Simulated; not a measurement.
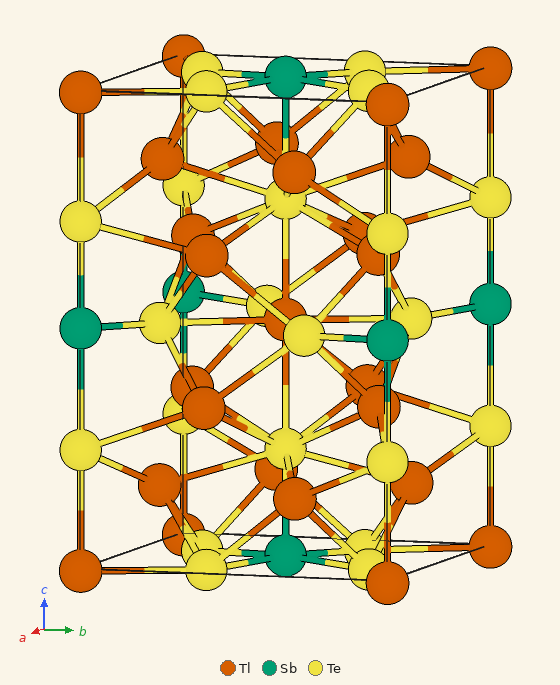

Ball-and-stick model, viewed slightly off an axis. The outline marks the conventional unit cell.

Tl$_{9}$SbTe$_{6}$, space group I4 (No. 79), a = 8.847 Å, b = 8.847 Å, c = 13.174 Å, α = 90.00°, β = 90.00°, γ = 90.00°. It derives from a structure listed in the Materials Project. Earlier steps of the study may have refined or changed the cell and positions. It was the input of a calculation with the program.

This one geometry was computed with an electronic-structure code (DFT, plane waves, PAW) at five levels of theory: PBE0, r2SCAN, PBE, PBE with spin-orbit coupling and HSE06.

**How does the band gap change with the level of theory?**

PBE with spin-orbit coupling: a gap of 0.26 eV, indirect; PBE: a gap of 0.50 eV, indirect; r2SCAN: a gap of 0.69 eV, indirect; HSE06: a gap of 0.74 eV, indirect; PBE0: a gap of 1.19 eV, indirect.

**Collect the results in a table.**

| level | cutoff (eV) | k-mesh of the run's cell | gap (eV) | pressure (GPa) |
| --- | --- | --- | --- | --- |
| PBE0 | 420 | 2×2×2 | 1.19 | 0.7 |
| r2SCAN | 500 | 4×4×4 | 0.69 | 1.0 |
| PBE | 420 | 4×4×4 | 0.50 | 1.6 |
| PBE with spin-orbit coupling | 420 | 4×4×4 | 0.26 | 1.2 |
| HSE06 | 420 | 2×2×2 | 0.74 | 0.7 |

Gaps are taken on the k-mesh, the band path or extra points of each run.

Run times: 5 timed runs behind this (inputs of 16 atoms) took 22 s to 4.1 min of wall time each (median 41 s), on one NVIDIA H100 GPU, with 2 threads of AMD EPYC 7R13 (Zen 3). Of these: PBE band structure, 22 s; r2SCAN single point, 41 s; PBE0 single point, 2.5 min; HSE06 single point, 4.1 min. This isn't a like-for-like benchmark. The hosts were shared with other jobs. The program was a development build.
